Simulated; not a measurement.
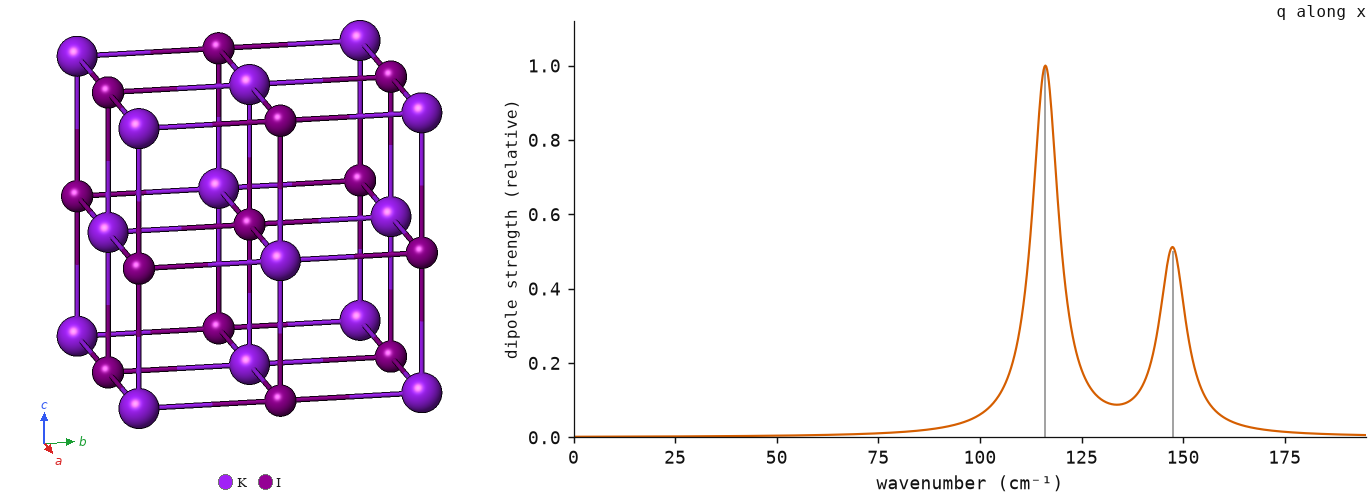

The picture above shows the polar optical modes, transverse and longitudinal, approaching the zone centre along x for KI, space group Fm-3m (No. 225). Lines are broadened by Lorentzians of 8 cm⁻¹ full width; the spectrum is scaled to its strongest line. The conventional cell is drawn beside the plot.

The given structure:
```xyz
2
Lattice="0.0000 3.4241 3.4241 3.4241 0.0000 3.4241 3.4241 3.4241 0.0000" Properties=species:S:1:pos:R:3 pbc="T T T"
K     0.0000    0.0000    0.0000
I     3.4241    3.4241    3.4241
```

How it was computed, with an electronic-structure code: optical phonons of an insulator on the approach to the zone centre along x, y and z with the field of polar modes, imaginary frequencies are negative; plane waves with PAW datasets. Level: PBEsol, no spin polarisation.

- wave cutoff: 420 eV
- k mesh: 6×6×6
- occupations: fixed
- pressure: 1 GPa

Which of the stronger lines are transverse and which longitudinal?

Answer. The transverse (TO, twofold) lines lie at 116.1 and the longitudinal (LO) ones at 147.4 cm⁻¹, the same along x, y and z by the cubic symmetry.

The PBEsol phonon run behind this took 57 s on one thread of Intel Xeon Platinum 8259CL (Skylake/Cascade Lake), with a peak memory of 0.58 GiB. Launch command: `dft run input.yaml --threads 1 --pin off --max-ram 1228MiB --backend cpu --events-out ev --progress --plain --runs-dir out`. The host was shared, so the time is rough. The program was a development build.
